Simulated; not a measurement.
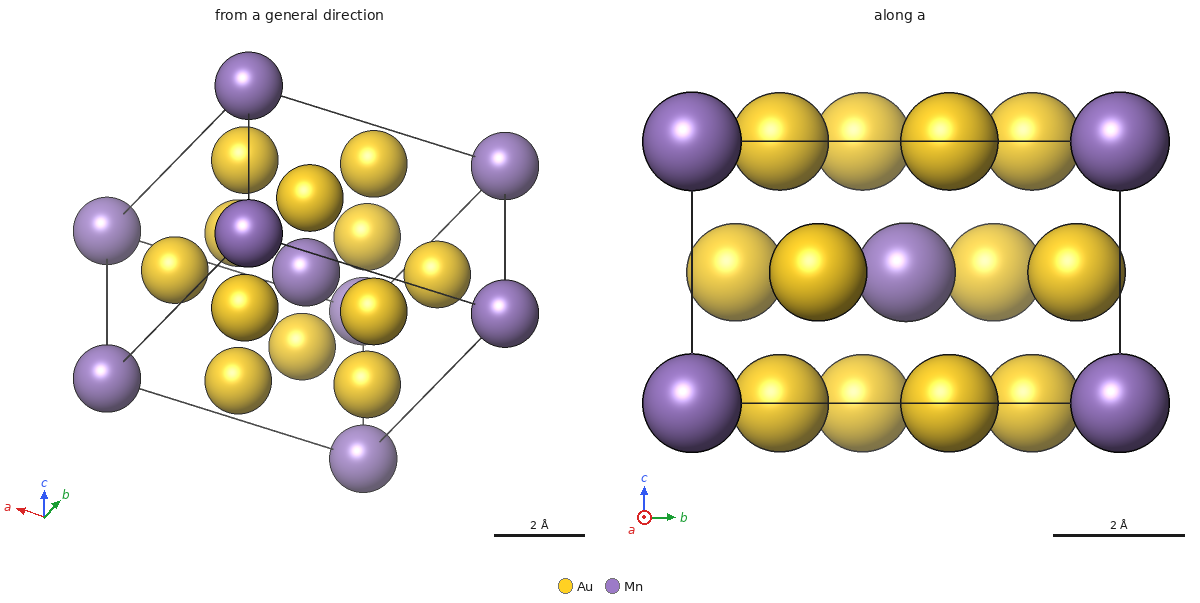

This spheres-only model is shown from a general direction and along the a axis. The conventional unit cell is drawn as a box.

Question: Read off the composition.

Answer: MnAu4. The cell holds 2 Mn, 8 Au, counting shared atoms by their share.

Question: Which Bravais lattice does it have?

Answer: Body-centred tetragonal.

Question: What space-group symmetry does the structure have?

Answer: I4/m (No. 87), with Au on 8h and Mn on 2a.

The structure was taken from a structure listed in the Materials Project. Earlier steps of the study, as a rule a relaxation of our own, may have changed the cell and positions, so they can lie some per cent off the listed ones. The program was used for an electronic-structure calculation on it.

At this level of theory the run's own cell isn't at rest (stretched, at -12 GPa), so its distances can differ from those at equilibrium, the more so the softer the solid.

Run time: the LDA single point behind this (5 atoms in its input) took 13 s of wall time on 4 threads of Arm Neoverse V1, with a peak memory of 0.77 GiB. The host was shared with other jobs. The program was a development build.
